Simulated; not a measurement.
NaS (space group P6_3/mmc, No. 194). Coordinates: the input geometry of an electronic-structure calculation (not necessarily at equilibrium).

```
CELL_PARAMETERS angstrom
4.45155 0.00000 0.00000
-2.22577 3.85515 0.00000
0.00000 0.00000 10.17580
ATOMIC_POSITIONS crystal
Na 0.00000 0.00000 0.50000
Na 0.00000 0.00000 0.00000
Na 0.33333 0.66667 0.75000
Na 0.66667 0.33333 0.25000
S 0.33333 0.66667 0.14419
S 0.66667 0.33333 0.64419
S 0.66667 0.33333 0.85581
S 0.33333 0.66667 0.35581
```

Describe the stacking along c, naming the columns A, B, C as they first turn up.

Na(A) – S(B) – Na(C) – S(B) – Na(A) – S(C) – Na(B) – S(C) (eight layers in 10.18 Å).

S layers alone: BBCC, a sequence in which some neighbouring layers lie directly above each other.

Na: two trigonal-prismatic sites and two octahedral sites, counted in one hexagonal cell.

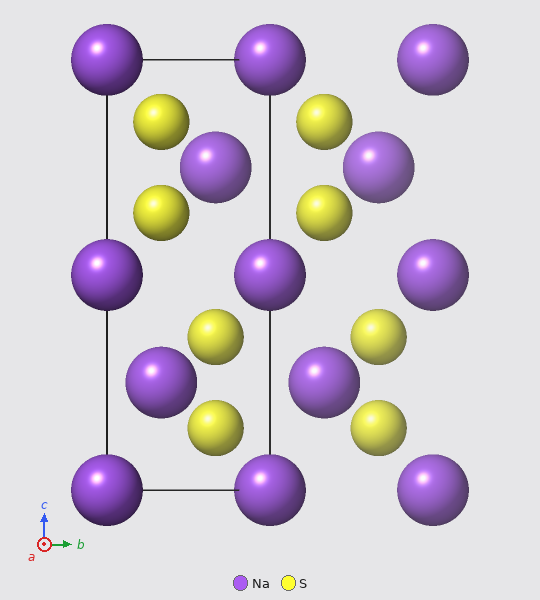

The picture looks along a close-packed row of the hexagonal mesh; c points upwards. Every atom sits on one of the three columns of the mesh; call them A, B, C in the order in which they first turn up. The sequence starts with the first layer at or above the cell's origin.

Cost: the PBEsol single point behind this (16 atoms in its input) needed 2.3 s of wall time on 4 threads of Intel Xeon Platinum 8259CL (Skylake/Cascade Lake), with a peak memory of 0.61 GiB. The host was shared, so the time is rough. The program was a development build.
